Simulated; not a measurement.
Consider Ta4N3.

The calculation's input:

```
crystal:
  lattice:
    - [-4.3571443853, 0.0, 0.0]
    - [0.0, -4.3571443853, 0.0]
    - [0.0, 0.0, 8.5453519637]
  atoms:
    - { symbol: Ta, position: [0.5, 0.0, 0.0] }
    - { symbol: Ta, position: [0.0, 0.5, 0.5] }
    - { symbol: Ta, position: [0.0, 0.0, 0.2607537444] }
    - { symbol: Ta, position: [0.5, 0.5, 0.7607537444] }
    - { symbol: Ta, position: [0.5, 0.0, 0.5] }
    - { symbol: Ta, position: [0.0, 0.5, 0.0] }
    - { symbol: Ta, position: [0.5, 0.5, 0.2392462556] }
    - { symbol: Ta, position: [1.0, 1.0, 0.7392462556] }
    - { symbol: "N", position: [0.5, 1.0, 0.75] }
    - { symbol: "N", position: [0.0, 0.5, 0.25] }
    - { symbol: "N", position: [0.0, 0.0, 0.0] }
    - { symbol: "N", position: [0.5, 0.5, 0.5] }
    - { symbol: "N", position: [1.0, 0.5, 0.75] }
    - { symbol: "N", position: [0.5, 0.0, 0.25] }
basis:
  ecutwfc: 420
kpoints:
  mp_grid: { grid: [9, 9, 5] }
hamiltonian:
  xc: pbesol
scf:
  occupations: { method: gaussian, width: 0.15 }
output:
  forces: true
  stress: true
  eigenvalues: true
  write_density: true
  write_potential: true
  elf: true
  volumetric_format: npy
```

Command:

```sh
dft run input.yaml --threads 2 --pin off --max-ram 5120MiB --backend cpu --events-out ev --progress --plain --runs-dir out
```

Below, planes, directions and counts refer to the conventional cell (a = 4.36 Å, b = 4.36 Å, c = 8.55 Å, α = 90.00°, β = 90.00°, γ = 90.00°).

Space group I4/mmm; a cell that goes back to a database of computed crystals (as listed there, or changed since), not necessarily the ambient phase.

Level of theory: DFT PBEsol, scalar-relativistic, plane waves, PAW.

> Predict the valence pseudo-density and electron localisation function between the atoms.

Ta–N (2.14 Å): ρ is about 0.63 e/Å³ halfway; the ELF peaks at about 0.80 in the valence shell of N, 0.6 Å from its nucleus, and is about 0.15 at the midpoint: no localised pair shows between them.
Ta–Ta (2.99 Å): ρ at the midpoint is about 0.29 e/Å³; the ELF is about 0.35 at the midpoint.
Ta–N (2.18 Å): ρ is about 0.57 e/Å³ halfway; the ELF peaks at about 0.80 in the valence shell of N, 0.6 Å from its nucleus, and drops to about 0.15 between the two atoms (no shared electron pair shows on this line).
Ta–N (2.23 Å): ρ at the midpoint is about 0.53 e/Å³; the ELF peaks at about 0.80 in the valence shell of N, 0.6 Å from its nucleus, and is about 0.15 at the midpoint (no shared electron pair shows on this line).

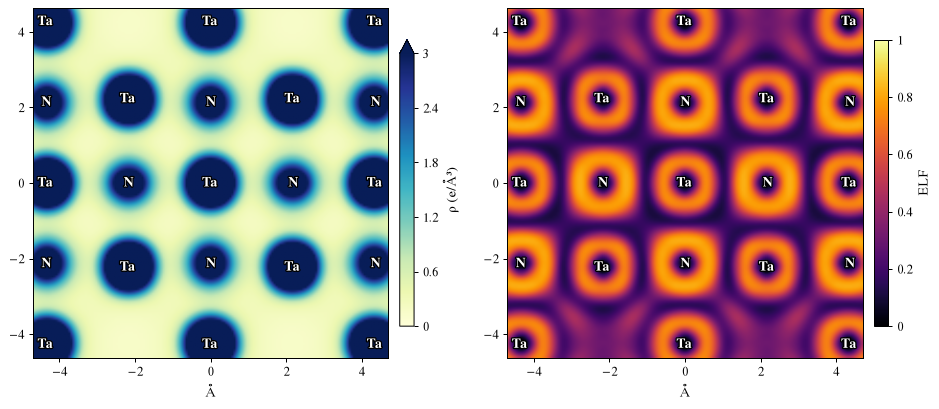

Computed valence pseudo-density and electron localisation function on the (010) plane of the conventional cell, in this order. 

The PBEsol single point behind this (14 atoms in its input) took 6.6 s on 2 threads of AMD EPYC 9R45 (Zen 5), with a peak memory of 0.77 GiB. The host was shared with other jobs. The program was a development build.
